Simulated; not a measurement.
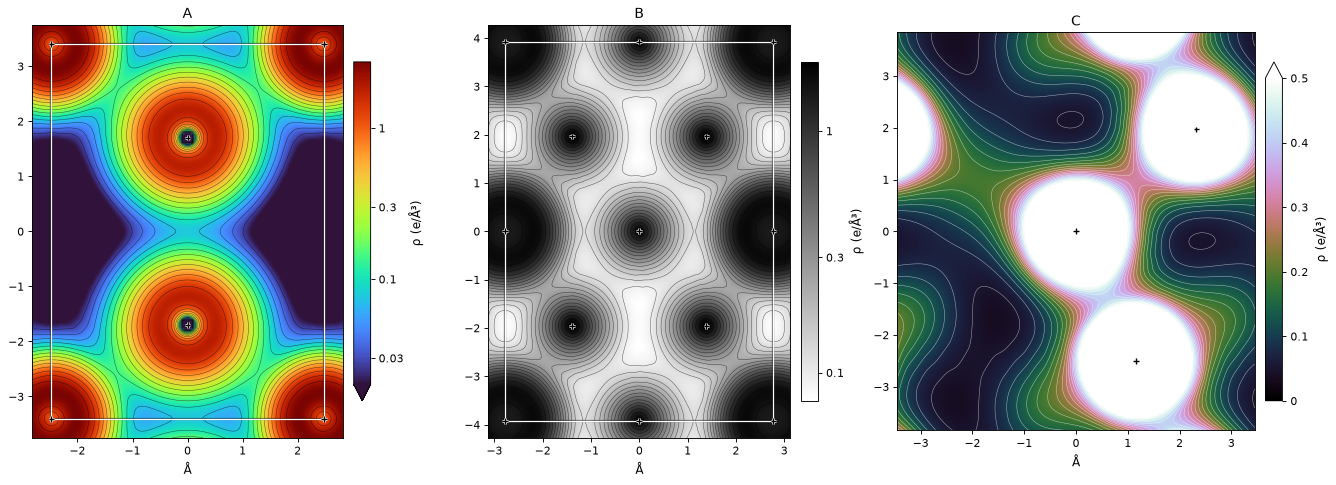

The valence electron density of 3 systems, each on a plane through atoms (crosses mark nuclei in the plane).

Level of theory: DFT, PBE, plane waves, PAW.

System 1: SrCl2, the (010) plane of the conventional cell. Space group I4/mmm; started from the measured structure prototype, which need not be the ambient phase; changed on purpose from its base cell (uniaxial x strain -2.7%).

System 2: Sb2Os, the (001) plane of the conventional cell. Space group Pnnm; a cell that goes back to a database of computed crystals (as listed there, or changed since), not necessarily the ambient phase; started from the database structure prototype, which need not be the ambient phase; changed on purpose from its base cell (hydrostatic strain +4.0%); computed pressure about −10 GPa in this cell; computed without spin polarisation.

System 3: LaH3, the (101̄) plane of the conventional cell. Space group Fm-3m; a cell that goes back to a database of computed crystals (as listed there, or changed since), not necessarily the ambient phase; started from the database structure prototype, which need not be the ambient phase; changed on purpose from its base cell (hydrostatic strain -0.3%).

```yaml
crystal:
  lattice:
    - [3.92639, -3.92639, 0.00000]
    - [3.92639, 3.92639, 0.00000]
    - [0.00000, 0.00000, 5.55452]
  atoms:
    - { symbol: La, position: [0.00000, 0.00000, 0.00000] }
    - { symbol: La, position: [0.50000, 0.00000, 0.50000] }
    - { symbol: La, position: [0.50000, 0.50000, 0.00000] }
    - { symbol: La, position: [0.00000, 0.50000, 0.50000] }
    - { symbol: H, position: [0.75000, 0.25000, 0.25000] }
    - { symbol: H, position: [0.25000, 0.25000, 0.75000] }
    - { symbol: H, position: [0.25000, 0.75000, 0.25000] }
    - { symbol: H, position: [0.75000, 0.75000, 0.75000] }
    - { symbol: H, position: [0.25000, 0.25000, 0.25000] }
    - { symbol: H, position: [0.75000, 0.25000, 0.75000] }
    - { symbol: H, position: [0.75000, 0.75000, 0.25000] }
    - { symbol: H, position: [0.25000, 0.75000, 0.75000] }
    - { symbol: H, position: [0.50000, 0.00000, 0.00000] }
    - { symbol: H, position: [0.00000, 0.00000, 0.50000] }
    - { symbol: H, position: [0.00000, 0.50000, 0.00000] }
    - { symbol: H, position: [0.50000, 0.50000, 0.50000] }
```

**Which map belongs to which system?**

Panel A is system 1, SrCl2: the plane holds Sr and Cl. Sr–Cl (3.00 Å): ρ at the midpoint is about 0.15 e/Å³. Panel B is system 3, LaH3: the plane holds La and H. La–H (2.40 Å): ρ is about 0.39 e/Å³ halfway. Panel C is system 2, Sb2Os: the plane holds Sb and Os. Sb–Os (2.77 Å): ρ at the midpoint is about 0.41 e/Å³.

Run times: 3 timed runs behind this (PBE single point; inputs of 3 to 6 atoms) needed 1.3 to 7 s of wall time each, on 4 threads of Arm Neoverse V1 or Arm Neoverse V2. Launch command: `dft run input.yaml --threads 4 --pin off --max-ram 4608MiB --backend cpu --events-out ev --progress --plain --runs-dir out`. The hosts were shared, and the program was a development build.
